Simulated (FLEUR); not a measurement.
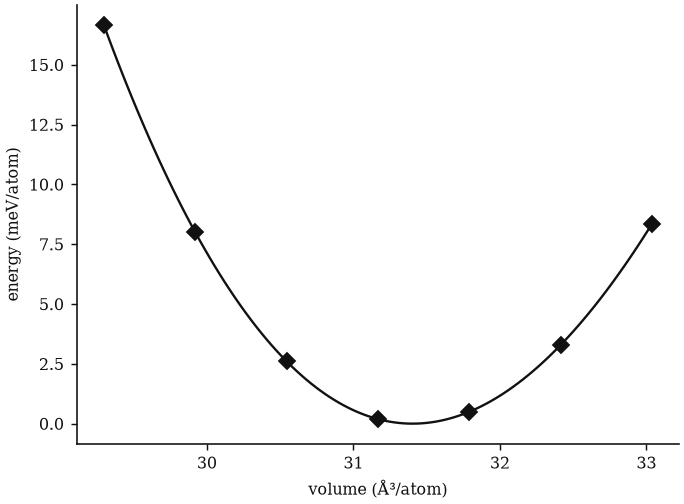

Plotted: energy against volume for LaMg, space group Pm-3m (No. 221).

Cell as given: a = 3.965 Å, b = 3.965 Å, c = 3.965 Å, α = 90.00°, β = 90.00°, γ = 90.00°; 2 atoms.

Calculation (FLEUR MaX-R8.1 (later development tree)): all-electron LAPW DFT, no spin polarisation; energies at scaled volumes of the given cell, shape and fractions fixed, counted from the fit's minimum, third-order Birch-Murnaghan fit. Level: PBE.

| setting | value |
| --- | --- |
| k mesh | 7×7×7 |
| occupations | Fermi–Dirac |
| smearing width | 0.05 eV |
| potentials | all electron |
| program settings | basis FLAPW, kmax 3.8 1/bohr |

What equilibrium volume and bulk modulus follow from the curve?

A third-order Birch–Murnaghan fit gives V0 = 31.40 Å³/atom, B0 = 34 GPa and B′ = 3.5.
